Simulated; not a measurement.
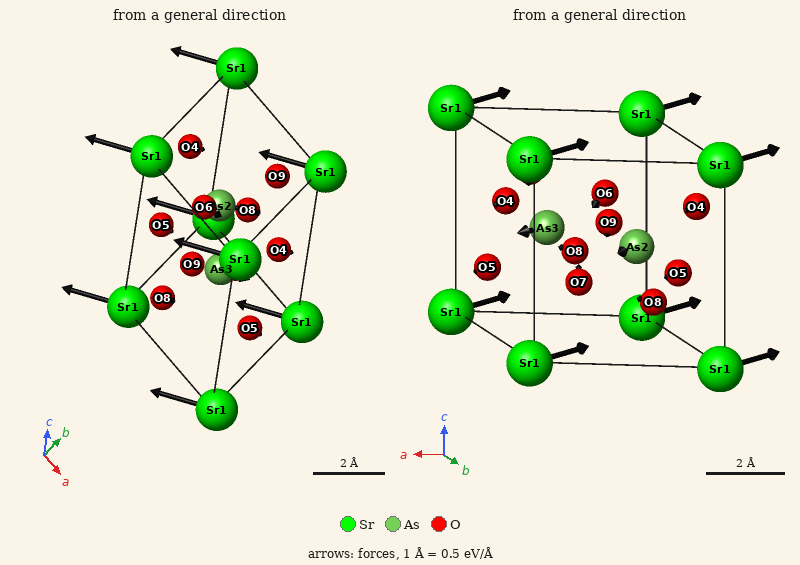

Shown here is a spheres-only view of the crystal, taken from two general directions. The simulation cell is outlined; an atom on or near a face, edge or corner is repeated at each equivalent position. The arrows are the computed forces on the atoms.

System: SrAs2O6. Setup: DFT PBE, scalar-relativistic, plane waves, PAW; plane-wave cutoff 420 eV, a 6×6×4 k-point grid, Gaussian smearing of 0.05 eV, no spin polarisation.

Judging by the arrows, is the geometry relaxed?

No. The atoms still feel forces of up to about 0.71 eV/Å, far above a usual threshold of 0.01 to 0.03 eV/Å.

Which atom is pushed hardest?

Sr1, about 0.71 eV/Å.

The structure was taken from a structure listed in the Materials Project. The cell was then strained or its atoms displaced on purpose. A calculation with the program used it as input.

The PBE single point behind this (9 atoms in its input) took 30 s of wall time on 2 threads of Arm Neoverse V1, with a peak memory of 0.56 GiB. The host was shared with other jobs. The program was a development build.
